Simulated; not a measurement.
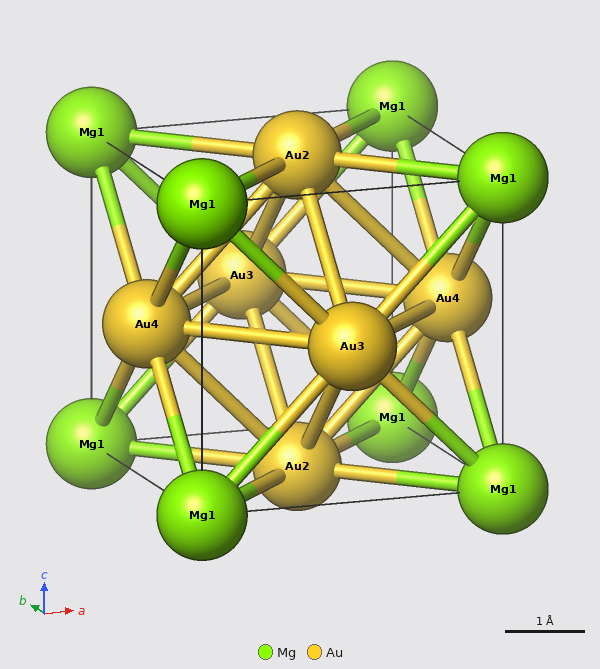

The starting point is a symmetric starting cell of MgAu$_{3}$. A ball-and-stick model of the cell of the calculation, seen slightly off an axis.

Method: DFT PBE, scalar-relativistic, plane waves, PAW. Set-up: plane-wave cutoff 420 eV; k-point mesh 9 × 9 × 9; occupations gaussian; smearing width 0.1 eV; no spin polarisation.

The variant: The cell is strained by −0.8 % along [1 1 −1] and +5.2 % across it (volume +9.6 %) and atoms are displaced by up to 0.04 Å (root mean square over those that move 0.03 Å) relative to the cell: Au3 0.04 Å along [3 1 3], Mg1 0.01 Å along [−1 −1 1]. No relaxation follows. The starting cell wasn't computed here and needn't be at equilibrium, so the pressure needn't be due to the change alone.

Input file:
```yaml
crystal:
  lattice:
    - [4.2361293222, -0.0821305464, 0.0821305464]
    - [-0.0821305464, 4.2361293222, 0.0821305464]
    - [0.0821305464, 0.0821305464, 4.2361293222]
  atoms:
    - { symbol: Mg, position: [-0.0012209832, -0.0012209832, 0.0012209832] }
    - { symbol: Au, position: [0.4939737784, 0.5055067101, -0.0017404947] }
    - { symbol: Au, position: [0.5055067101, 0.0017404947, 0.5060262216] }
    - { symbol: Au, position: [0.0017404947, 0.4939737784, 0.4944932899] }
basis:
  ecutwfc: 420
kpoints:
  mp_grid: { grid: [9, 9, 9] }
hamiltonian:
  xc: pbe
scf:
  occupations: { method: gaussian, width: 0.1 }
output:
  forces: true
  stress: true
  eigenvalues: true
```

What does the calculation give for the changed structure?

Among the bonded contacts that change: Au–Mg 2.904 → 2.934 to 3.089 Å, Au–Au 2.904 → 2.902 to 3.066 Å. The space group (tolerance 0.01 Å) goes from Pm-3m (No. 221) to R3 (No. 146). The pressure is −5.6 GPa (not all of it need come from the change, since the unchanged cell can be under pressure at this level too). The principal stresses (compression positive) are −4.3 GPa along [1 1 −1] and −6.3 GPa across it. The largest forces, 0.085 eV/Å, act on Au2, Au3 and Au4; on Au4 it points along [−1 3 2]. The forces point straight back along the displacements (cosine −1.00).

The changed structure in the same view:

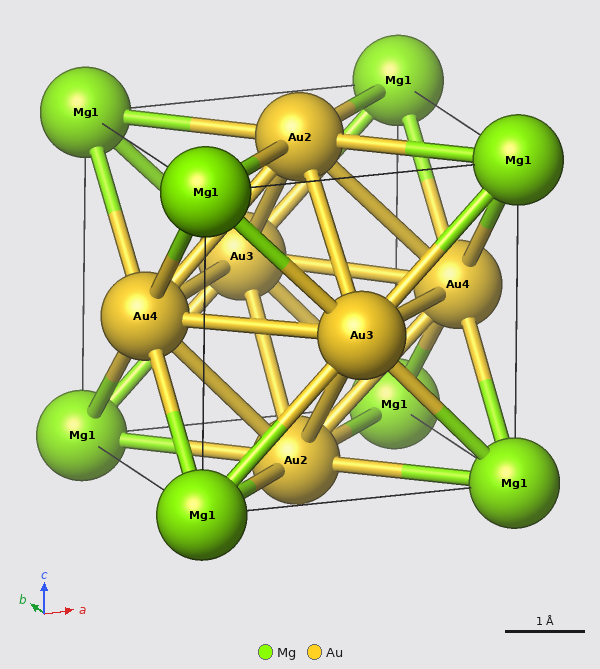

Cost: the PBE single point behind this (4 atoms in its input) took 24 s (wall time) on one thread (processor not recorded). The program was a development build.
